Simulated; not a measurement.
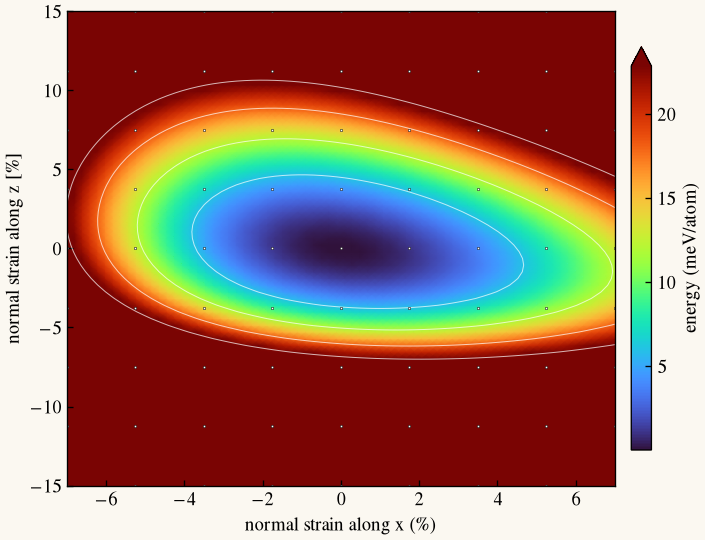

KF (Fm-3m, No. 225; 2 atoms in the cell). The energy is mapped over two homogeneous strains (x, y and z along the cube axes). Coordinates scanned: (1) normal strain along x; (2) normal strain along z. Nothing is relaxed (symmetry fixes all fractional coordinates). The scan uses a 9 × 9 grid. Points are written as (first, second). All energies are given in meV/atom relative to the lowest grid point. Theory: DFT PBE, scalar-relativistic, plane waves, PAW. Settings: cutoff 520 eV, k-mesh 8×8×8, gaussian smearing 0.05 eV, no spin polarisation.

Drawn: a smooth colour map with a few white contour lines, dots at the grid points, one colour for all values above the top of the scale. Between grid points the surface is interpolated.

Question: Where is the minimum, and how stiff is the crystal against these two strains (in GPa)?

Answer: The interpolated minimum is at 0.0 % and 0.0 %. Divided by the cell volume of 39.8 Å³, the second derivatives of the energy there are about 59 GPa along the first strain and 58 GPa along the second, with a cross term of about 14 GPa (clamped ions). Round the minimum the valley is somewhat tilted: raising normal strain along x shifts the best value of normal strain along z downwards (coupling k₁₂/√(k₁₁k₂₂) about 0.2).

Run time: the run behind this (2 atoms in its input) took 2.1 min (wall time) on one thread of Intel Xeon 6975P-C (Granite Rapids). The command was `dft run input.yaml --threads 1 --pin off --max-ram 2048MiB --backend cpu --events-out ev --progress --plain --runs-dir out`. The host was shared, and the program was a development build.
